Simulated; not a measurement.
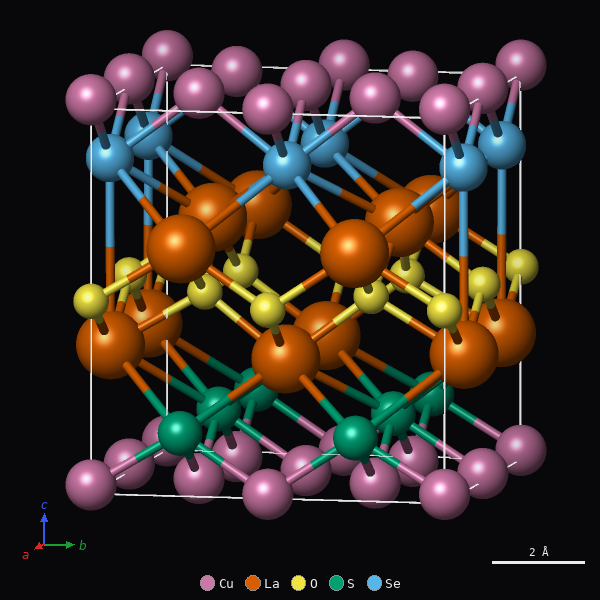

View slightly off an axis, drawn as a ball-and-stick model. The lines enclose the supercell; boundary atoms appear with their images. The host is La2Cu2SeSO2, in a cell of 32 sites, and the cell carries a charge of +2.

Question: Where does the cell differ from the host, and how?

Answer: An oxygen vacancy. Around the empty site lie four La and four O at about 2.5 to 2.6 Å.

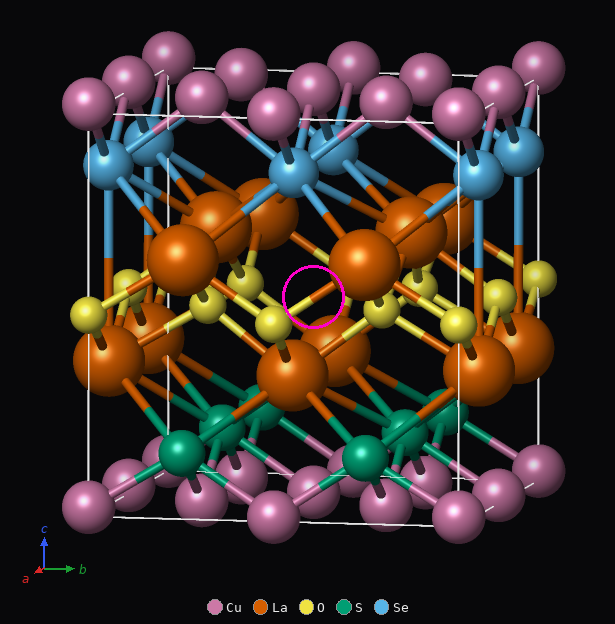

The same cell with a ring at the defect's site.

The atoms were relaxed in the host's cell with the program, DFT PBEsol, scalar-relativistic, plane waves, PAW.

The PBEsol relaxation behind this (31 atoms in its input) took 68 s of wall time on 8 threads of Arm Neoverse V1, with a peak memory of 1.7 GiB. The machine was shared, so the time is rough. The program was a development build.
